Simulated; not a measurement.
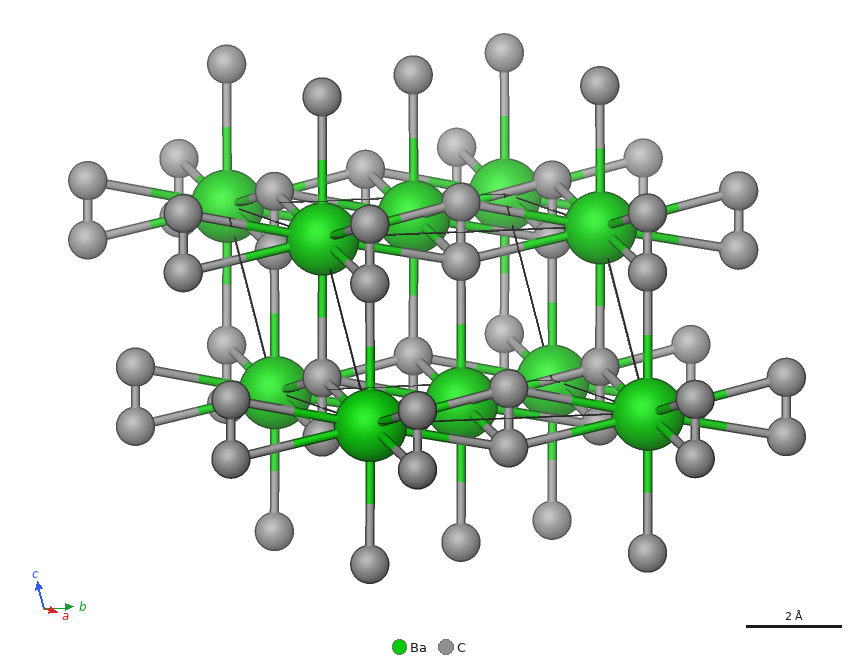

This ball-and-stick model is shown slightly off an axis. The wireframe shows the conventional unit cell. A few atoms beyond the faces are included.

The composition is BaC₂.

Question: What are the neighbours of Ba?

Answer: Each Ba has ten C at about 3.0 to 3.2 Å.

Question: What kind of network do the bonds form?

Answer: The bonds build a three-dimensional framework.

Origin of the cell: a structure listed in the Materials Project. The cell was then strained or its atoms displaced on purpose. It went into a calculation with the program.

Timing: the PBE single point behind this (3 atoms in its input) took 32 s (wall time) on one thread (processor not recorded). The program was a development build.
